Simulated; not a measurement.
**SiSe₂: density, localisation and related maps**

```yaml
crystal:
  lattice:
    - [6.24223, 0.00000, 0.00000]
    - [0.00000, 10.00504, 0.00000]
    - [0.00000, 0.00000, 5.87814]
  atoms:
    - { symbol: Si, position: [0.00000, 0.00000, 0.25000] }
    - { symbol: Si, position: [0.50000, 0.50000, 0.75000] }
    - { symbol: Si, position: [0.00000, 0.00000, 0.75000] }
    - { symbol: Si, position: [0.50000, 0.50000, 0.25000] }
    - { symbol: Se, position: [0.79723, 0.12058, 0.00000] }
    - { symbol: Se, position: [0.29723, 0.62058, 0.50000] }
    - { symbol: Se, position: [0.20277, 0.87942, 0.00000] }
    - { symbol: Se, position: [0.70277, 0.37942, 0.50000] }
    - { symbol: Se, position: [0.20277, 0.12058, 0.50000] }
    - { symbol: Se, position: [0.70277, 0.62058, 0.00000] }
    - { symbol: Se, position: [0.29723, 0.37942, 0.00000] }
    - { symbol: Se, position: [0.79723, 0.87942, 0.50000] }
```

Space group Ibam; started from the database_72 prototype, which need not be the ambient phase.

Method: DFT r2SCAN, scalar-relativistic, plane waves, PAW.

The density is the valence pseudo-density of a PAW calculation; it isn't the true density close to the nuclei.

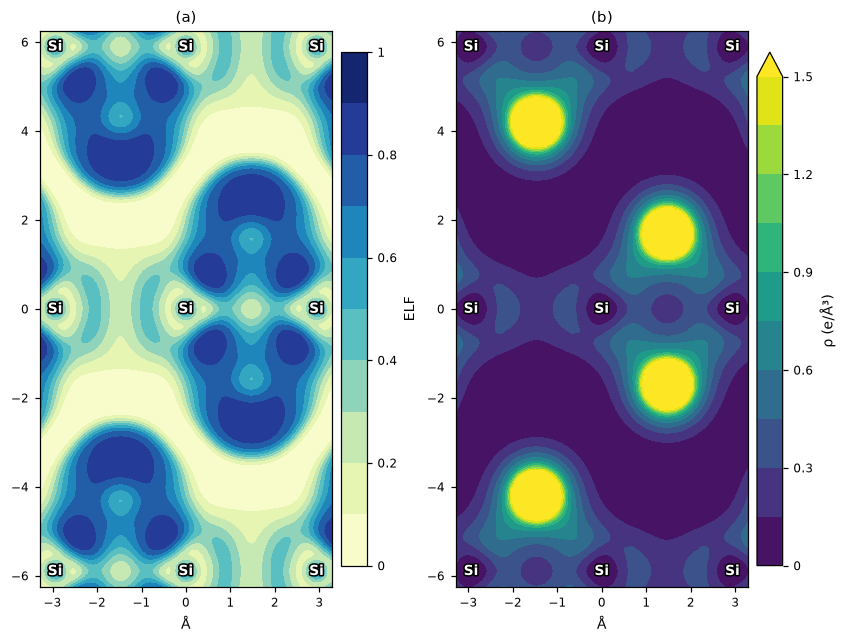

Figure 1. (a) ELF; (b) valence charge density (pseudo) on the (11̄0) plane of the conventional cell.

Read the bonding off the picture.

The plane passes through Si nuclei. Atoms just off the plane (Se, 0.4 Å away) can leave unmarked features too. Between the atoms the lowest density in this plane is 0.02 e/Å³. The ELF also peaks beside Se, away from the bonds: lone-pair regions.

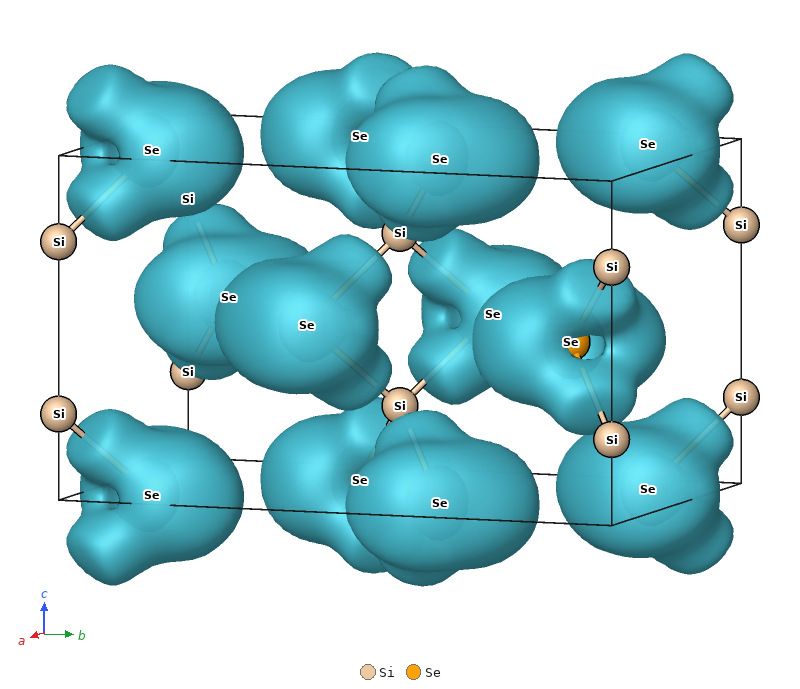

Figure 2. Isosurface of the ELF at 0.65 (cyan), seen slightly off an axis. Core shells and regions of very low density are left out. Sticks mark near contacts.

What do the ELF domains correspond to?

At this value the surface marks out eight regions on Se in which the atom's valence shell and bonds are merged, counted in one cell of 12 atoms. Any copies at cell faces, edges or corners count once. Profiles from the grid: Si–Se (2.28 Å): the ELF peaks at about 0.90 between the atoms: a covalent bond.

Metal or insulator at this level of theory?

It is gapped, with a Kohn–Sham gap of 2.3 eV at the computed k-points (the band edges may lie off the mesh, which would make the gap smaller).

The r2SCAN cell relaxation behind this (6 atoms in its input) took 5.5 min of wall time on one thread of Intel Xeon Platinum 8259CL (Skylake/Cascade Lake), with a peak memory of 1.2 GiB. The command was `dft run input.yaml --threads 1 --pin off --max-ram 2560MiB --backend cpu --events-out ev --progress --plain --runs-dir out`. The host was shared with other jobs. The program was a development build.
